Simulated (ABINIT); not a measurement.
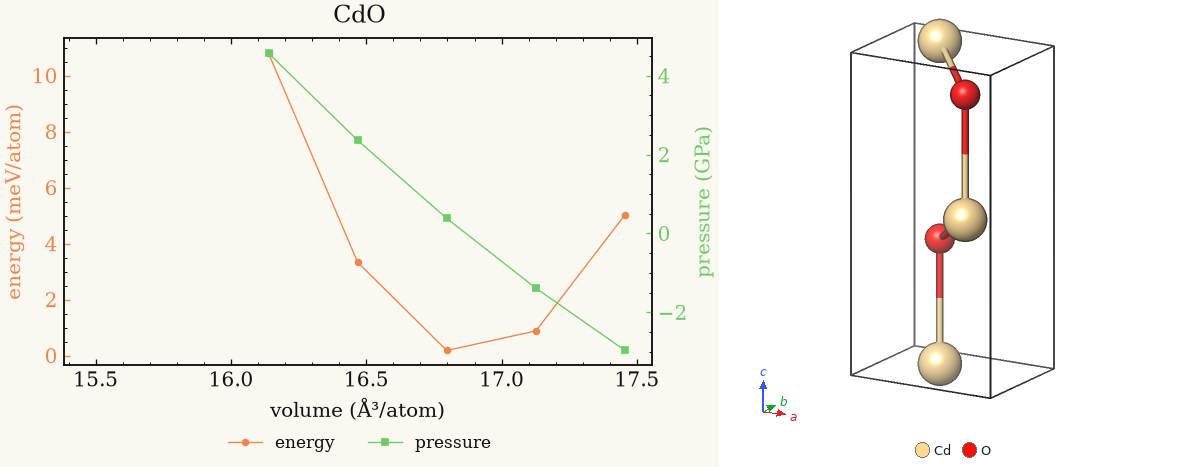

Plotted: energy and pressure against volume for CdO, space group P6_3mc (No. 186). The conventional cell is drawn beside the plot.

Starting cell:
```
CELL_PARAMETERS angstrom
3.64389 0.00000 0.00000
-1.82195 3.15571 0.00000
0.00000 0.00000 5.72849
ATOMIC_POSITIONS crystal
Cd 0.33333 0.66667 0.99866
Cd 0.66667 0.33333 0.49866
O 0.33333 0.66667 0.38624
O 0.66667 0.33333 0.88624
```

Calculation (ABINIT 10.8.3): plane-wave DFT, no spin polarisation; energies at scaled volumes of the given cell, shape and fractions fixed, counted from the fit's minimum, third-order Birch-Murnaghan fit. Level: PBE.

```csv
setting,value
k mesh,8×8×5
occupations,Fermi–Dirac
smearing width,0.05 eV
potentials,JTH PAW PBE v2.0
wave cutoff,625.9 eV
program settings,ecut fine grid 1224.51 eV
```

The points at volume 15.48 Å³/atom and 15.81 Å³/atom are left out of the plot. What values does the calculation give there?

| volume (Å³/atom) | energy (meV/atom) | pressure (GPa) |
| --- | --- | --- |
| 15.48 | 40.72 | 9.79 |
| 15.81 | 23.06 | 7.04 |

Keep in mind: pressures at fixed basis lie under the slope of the energies; shape and atomic fractions are frozen while scaling, which makes layered, chain and framework solids too stiff.

Cost: the PBE equation of state behind this (4 atoms in its input) took 3.7 min of wall time on 4 MPI ranks of Arm Neoverse V1. The command was `mpirun --bind-to none -np 4 abinit run.abi > log 2>&1`. The host was shared, so the time is rough.
